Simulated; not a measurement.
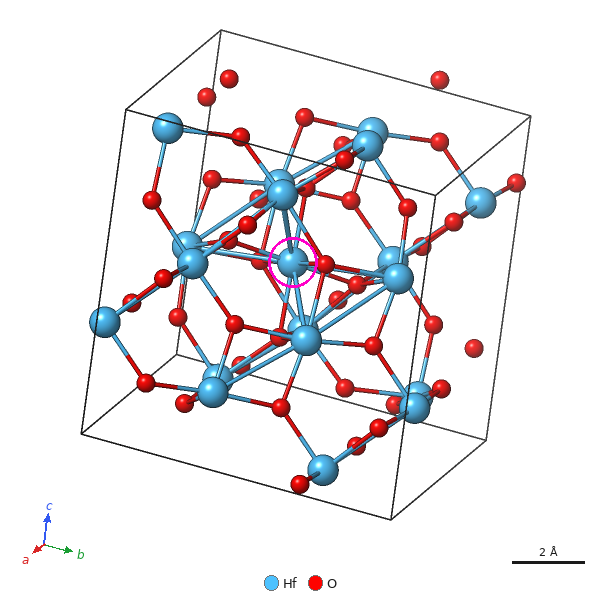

Shown here is a ball-and-stick view of the crystal, taken slightly off an axis. Atoms at the boundary of the supercell (the box) are drawn once for each face, edge or corner they touch. The host is HfO₂, in a cell of 48 sites, and the cell carries a charge of +3. A ring marks the defect's site.

What kind of defect was put in?

An interstitial hafnium atom. It is bonded to six Hf and six O (about 2.8 to 3.1 Å to Hf, 2.0 to 2.1 Å to O). Some metal-metal contacts may not be counted.

The calculation used DFT PBEsol, scalar-relativistic, plane waves, PAW, with a kinetic-energy cutoff of 420 eV, a 2×2×2 sampling of the Brillouin zone, Gaussian smearing of 0.01 eV, collinear spins.

Is a magnetic moment found?

Yes, a net moment of 1.0 μB per cell in this solution.

The atoms were relaxed in the host's cell with DFT PBEsol, scalar-relativistic, plane waves, PAW.

Timing: the PBEsol relaxation behind this (49 atoms in its input) took 7.6 min (wall time) on 4 threads of AMD EPYC 9B14 (Zen 4), with a peak memory of 4.8 GiB. The machine was shared with other jobs. The program was a development build.
